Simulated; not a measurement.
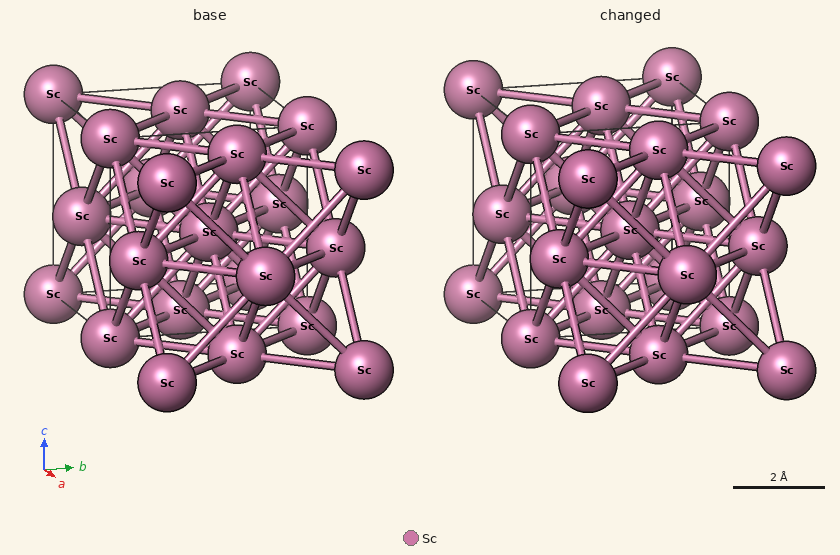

Left: a symmetric starting cell of Sc. Right: the same structure after one change, at the same scale. The picture is a ball-and-stick view of the conventional cell (4 times the calculation's cell), repeated 2 × 1 × 1 with one cell outlined, seen slightly off an axis. Lengths and directions refer to the drawn axes.

These are results of DFT PBE, scalar-relativistic, plane waves, PAW, not measurements. (plane-wave cutoff 420 eV; k-point mesh 14 × 14 × 14; occupations gaussian; smearing width 0.1 eV; no spin polarisation)

Q: Which change leads from the left to the right?

A: The cell is strained by +2.3 % along c and +0.8 % across it (volume +4.0 %), the atoms keeping their fractional coordinates. No relaxation follows. The starting cell wasn't computed here and needn't be at equilibrium, so the pressure needn't be due to the change alone.

Q: What does the change do?

A: The pressure is 0.7 GPa (not all of it need come from the change, since the unchanged cell can be under pressure at this level too). The principal stresses (compression positive) are 0.4 GPa along c and 0.8 GPa across it. All forces vanish by symmetry. Among the bonded contacts that change: Sc–Sc 3.211 → 3.237 to 3.261 Å. The space group (tolerance 0.01 Å) goes from Fm-3m (No. 225) to I4/mmm (No. 139).

Cost: the PBE single point behind this took 6.9 s of wall time on one thread (processor not recorded). Command: `dft run input.yaml --threads 1 --pin off --max-ram 1331MiB --backend cpu --events-out ev --progress --plain --runs-dir out`. The program was a development build.
